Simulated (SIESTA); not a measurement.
## A series of single points on InAs

System: InAs (4 atoms in the cell).
Method: Kohn-Sham DFT of a periodic cell, AM05, PseudoDojo 0.4 standard, converted to PSML, no spin polarisation (SIESTA 5.4.2).

The 7 runs differ only in the geometry, by an even scaling of the cell at fixed fractional positions. The structure derives from a Materials Project entry.

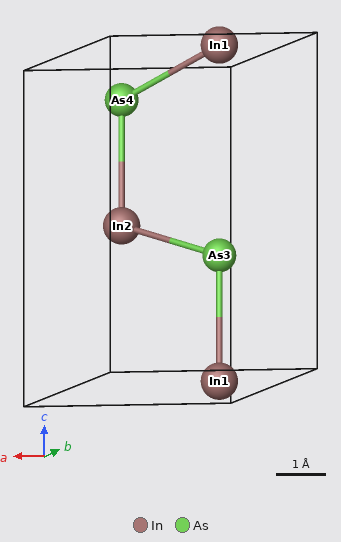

Figure 1. The structure of run 4 (ball-and-stick view of the cell of the calculation, seen at an oblique angle; atoms are numbered from 1 in the order of the input).

## Input of run 4
```
SystemName                      InAs
SystemLabel                     InAs
NumberOfSpecies                 2
NumberOfAtoms                   4
%block ChemicalSpeciesLabel
  1  49 In
  2  33 As
%endblock ChemicalSpeciesLabel

LatticeConstant                 1.0 Ang
%block LatticeVectors
     4.3113997005     0.0000000000     0.0000000000
    -2.1556998503     3.7337816665     0.0000000000
     0.0000000000     0.0000000000     7.0887855800
%endblock LatticeVectors
AtomicCoordinatesFormat         Fractional
%block AtomicCoordinatesAndAtomicSpecies
     0.3333333333     0.6666666667     0.0005881400  1  In
     0.6666666667     0.3333333333     0.5005881400  1  In
     0.3333333333     0.6666666667     0.3749118600  2  As
     0.6666666667     0.3333333333     0.8749118600  2  As
%endblock AtomicCoordinatesAndAtomicSpecies

%block kgrid.MonkhorstPack
    7   0   0  0.0
    0   7   0  0.0
    0   0   4  0.0
%endblock kgrid.MonkhorstPack
XC.Functional                   GGA
XC.Authors                      AM05
PAO.BasisSize                   DZP
PAO.EnergyShift                 0.002 Ry
Mesh.Cutoff                     500 Ry
OccupationFunction              FD
ElectronicTemperature           0.05 eV
MaxSCFIterations                120
SCF.MustConverge                false
SCF.Mixer.Method                Pulay
SCF.Mixer.Weight                0.25
SCF.Mixer.History               8
SCF.DM.Tolerance                5.0e-05
SCF.H.Tolerance                 1.0e-03 eV
WriteForces                     true
Charge.Mulliken                 end
%block PAO.Basis
  In 4
  n=5 0 2
    7.253 0.000
  n=5 1 2
    9.500 0.000
  n=4 2 1
    4.282
  n=5 2 1
    9.500
%endblock PAO.Basis
```

Command:
```bash
siesta InAs.fdf > InAs.out 2>&1
```

Lattice vectors (Å) and fractional positions of run 4:
```
   4.311400    0.000000    0.000000
  -2.155700    3.733782    0.000000
   0.000000    0.000000    7.088786
In  0.333333  0.666667  0.000588
In  0.666667  0.333333  0.500588
As  0.333333  0.666667  0.374912
As  0.666667  0.333333  0.874912
```

Run 2 differs from it as follows:
```diff
-     4.3113997005     0.0000000000     0.0000000000
-    -2.1556998503     3.7337816665     0.0000000000
-     0.0000000000     0.0000000000     7.0887855800
+     4.2531303995     0.0000000000     0.0000000000
+    -2.1265651998     3.6833189715     0.0000000000
+     0.0000000000     0.0000000000     6.9929794359
```

## Results, with one run withheld

```csv
run,volume per atom (Å³),"free energy per atom, from the lowest run given (meV)",pressure (GPa)
1,26.817,25.07,4.54
2,27.387,?,?
3,27.958,2.97,1.79
4,28.529,0.02,0.55
5,29.099,0.00,−0.50
6,29.670,3.60,−1.40
7,30.240,10.09,−2.22
```

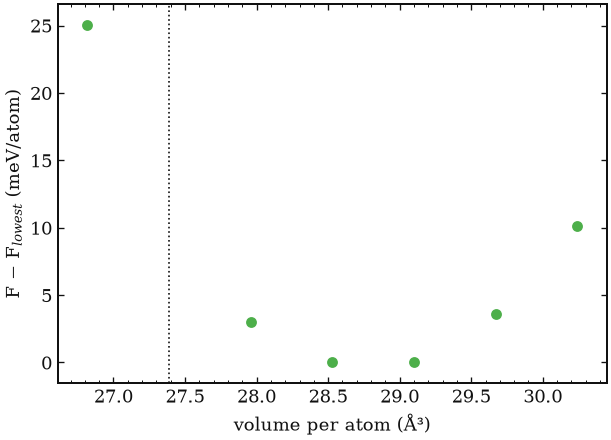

Figure 2. Free energy per atom of the runs given; the dotted line marks run 2.

Fit the runs given and predict run 2.

A cubic polynomial in V^(−2/3) (the Birch–Murnaghan form), fitted to the 6 runs given, misses them by at most 0.33 meV per atom. With x = V^(−2/3) − 0.10672 Å⁻², it reads F = −0.56119 + 282.98 x + 9.2027e+05 x² + 1.8421e+07 x³ (meV per atom). At run 2 it gives 11.35 meV per atom, and the run itself gives 11.59. The slope of the fit gives a pressure −dF/dV of 3.03 GPa there, and the run prints 3.08 GPa. The two needn't agree exactly: the fit is approximate, and the printed stress carries an error of its own. The fit has its minimum at 28.746 Å³ per atom, where V d²F/dV² gives 51.3 GPa. Cell shape and fractional positions are held, so this is the stiffness under even scaling; the relaxed bulk modulus wasn't computed.

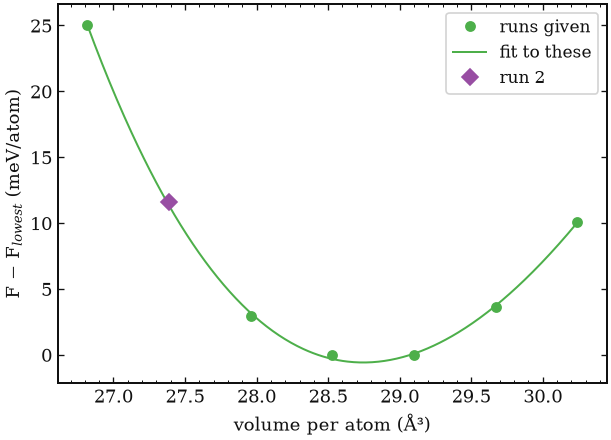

Figure 3. The fit and the withheld run.

## Some lines of the output (run 2)
```
[...]
outcell: Cell volume (Ang**3)        :    109.5495
stepf: Fermi-Dirac step function
siesta: Etot    =     -9361.760500
siesta: FreeEng =     -9361.760894
        iscf     Eharris(eV)        E_KS(eV)     FreeEng(eV)     dDmax    Ef(eV) dHmax(eV)
siesta: E_KS(eV) =            -9362.3805
siesta: E_KS - E_eggbox =     -9362.3805
siesta: Etot    =     -9362.380508
siesta: FreeEng =     -9362.381703
siesta:         Fermi =      -4.832182
siesta: Cell volume =        109.549470 Ang**3
    Orbital volume contribution        =           6.001380 eV
```

Notes on the run: xc_check: WARNING: Pseudopotential generated with GGA PBEsol functional. Points of doubt noted for this run: mulliken charges of long orbitals. With a small basis of atomic orbitals these values can differ much from converged plane-wave results.

Cost: 7 timed runs behind this (AM05 single point; inputs of 4 atoms) needed 59 to 69 s of wall time each (median 63 s), on one thread of Intel Xeon Platinum 8488C (Sapphire Rapids). The hosts were shared with other jobs.
